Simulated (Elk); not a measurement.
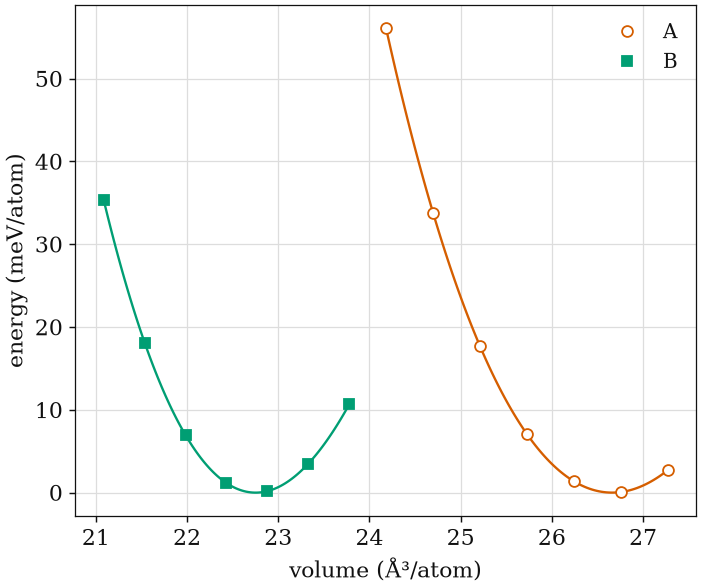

The figure compares two calculations of the energy against volume, each curve from its own zero. The first is for SnS₂, space group P-3m1 (No. 164).

The cell holds 3 atoms.

Calculation (Elk 11.2.3 (patched build)): all-electron LAPW DFT, no spin polarisation; energies at scaled volumes of the given cell, shape and fractions fixed, counted from the fit's minimum, third-order Birch-Murnaghan fit. Level: PBEsol.

k mesh 8×8×5; occupations Fermi–Dirac; smearing width 0.05 eV; potentials APW+lo converged; program settings rgkmax 10.

In the second, S is replaced by Se on all its sites, which gives SnSe₂ in the same structure.

Which of A and B is the second calculation, and what did the change do?

Answer. A. The equilibrium volume rises from 22.75 to 26.66 Å³/atom (+17 %) and the bulk modulus falls from 80.3 to 64.8 GPa (−19 %).

For both, limits of the calculation: the atomic fractions, and in a volume scan the shape, are frozen while scaling, which makes layered, chain and framework solids too stiff.

V0 and the bulk modulus come from third-order Birch–Murnaghan fits.

Of two timed runs behind this (PBEsol equation of state; inputs of 3 atoms), the shorter took 8.1 min of wall time and the longer 13 min, on 4 threads of Arm Neoverse V1 or Intel Xeon Platinum 8488C (Sapphire Rapids). Launch command: `OMP_NUM_THREADS=4 elk`. The hosts were shared with other jobs, which can slow a run.
